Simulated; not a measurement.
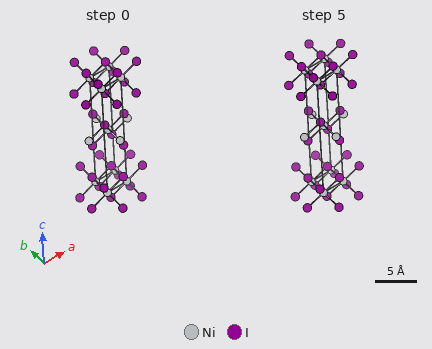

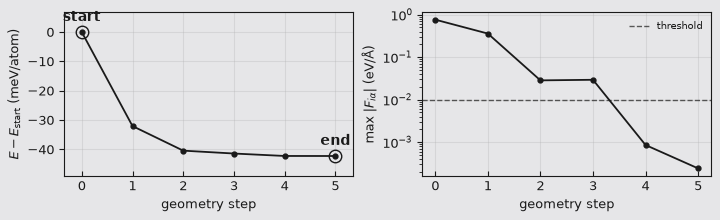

First and last geometry of a relaxation of crystalline NiI$_{2}$ (set up in R-3m), with the history of the run. The picture is a ball-and-stick view of the reduced cell, seen from a free direction. Lengths and directions refer to the drawn axes.

Case: antiferromagnetic, doubled cell, propagation vector (1/2, 1/2, 1/2).

All numbers below come from DFT PBE, scalar-relativistic, plane waves, PAW. (plane-wave cutoff 420 eV; k-point mesh 12 × 12 × 6; occupations gaussian; smearing width 0.01 eV; collinear spin; cell and atoms relaxed; force threshold 0.01 eV/Å; at most 60 steps)

> Did the run converge, and what did it change?

The run was cut off at its time limit before it had confirmed the relaxation, so the last structure need not be the relaxed one. The largest moves relative to the cell, 0.25 Å, are those of I atoms. Ni stays in place. Cell: a = b 3.895 → 3.966 Å (+1.8 %), c 13.278 → 14.268 Å (+7.5 %), α 81.6° → 82.0°, β 81.6° → 82.0°. Volume +11.6 %. Among the contacts that change: I–Ni 2.781 → 2.741 Å. Bond angles that change, for instance: I–Ni–I 88.9° → 92.7°, Ni–I–Ni 88.9° → 92.7°, I–Ni–I 91.1° → 87.3°. The space group stays R-3m (No. 166). The energy falls by 42.2 meV per atom in 5 geometry steps. Largest force component: 0.76 eV/Å at the start, 0.00024 eV/Å at the end. Pressure: −0.50 GPa at the start and 0.00 GPa at the end.

The PBE cell relaxation behind this (6 atoms in its input) was stopped at its time limit after 8.1 min of wall time on one thread of Intel Xeon Platinum 8581C (Emerald Rapids), with a peak memory of 2.1 GiB. The command was `dft run input.yaml --threads 1 --pin off --max-ram 2560MiB --backend cpu --events-out ev --progress --plain --runs-dir out`. The host was shared, and the program was a development build.
